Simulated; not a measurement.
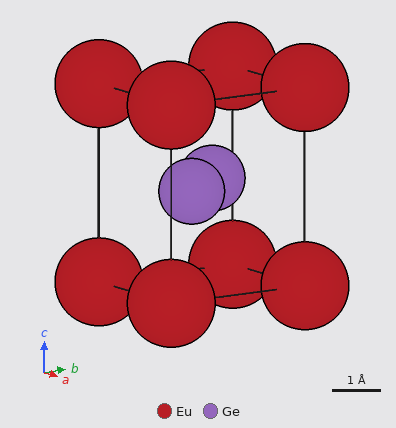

Drawn in the spheres-only manner and seen slightly off an axis. Lines trace the edges of the simulation cell.

```
CELL_PARAMETERS angstrom
4.41708 0.00000 0.00000
-2.20854 3.82530 0.00000
0.00000 0.00000 4.21458
ATOMIC_POSITIONS crystal
Eu 0.00000 0.00000 0.00000
Ge 0.66667 0.33333 0.49964
Ge 0.33333 0.66667 0.50036
```

Theory: DFT PBE, scalar-relativistic, plane waves, PAW. Numerical settings: a basis cut at 420 eV, a 10×10×8 k-point mesh, Gaussian smearing of 0.05 eV, collinear spins. The state is ferromagnetic.

### What are the atomic charges by Bader's partition?

Eu +1.26 e; Ge -0.63 e.

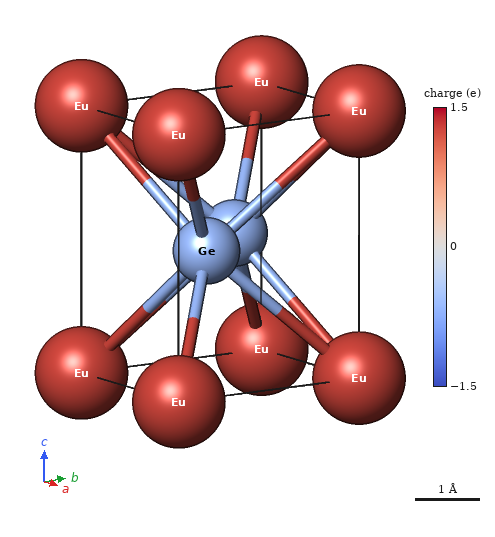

The atoms coloured by those charges.

The initial geometry was a structure listed in the Materials Project. Earlier steps of the study, as a rule a relaxation of our own, may have changed the cell and positions, so they can lie some per cent off the listed ones. It went into a calculation with the program.

Run time: the run behind this (3 atoms in its input, 2 SCF iterations) took 68 s on 2 threads of Arm Neoverse V1, with a peak memory of 1 GiB. The host was shared, so the time is rough. The program was a development build.
